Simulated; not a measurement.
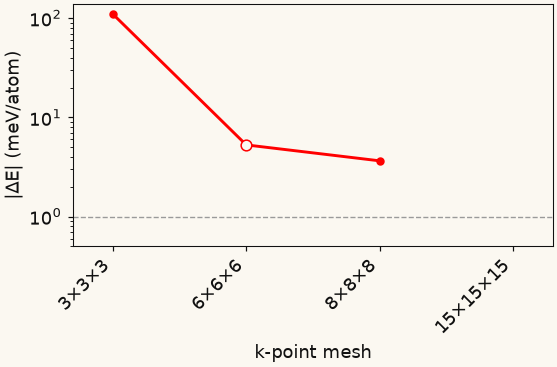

One cell, run at 4 values of the k-point mesh.
System: CaTl (Pm-3m, 2 atoms in the cell).
Method: DFT, PBE, all-electron LAPW, scalar-relativistic; cutoff 175.3 eV, Fermi–Dirac smearing of 0.05 eV.
ΔE is the free energy less its value at the densest setting, 15×15×15.
Dashed lines or grey bands mark the tolerance: 1 meV/atom.
On logarithmic panels, open markers lie below the reference value and filled ones above.

### What is enough for the free energy to 1 meV/atom?

The free energy at the last setting but one, 8×8×8, is still more than 1 meV/atom from the densest setting's value, so the scan doesn't show it converged. It is off by 110 meV/atom at 3×3×3, 5.3 meV/atom at 6×6×6 and 3.6 meV/atom at 8×8×8 (on both sides of it).

Cost: 4 timed runs behind this (inputs of 2 atoms) took 2.7 to 36 s of wall time each, on one thread (processor not recorded). The program was a development build.
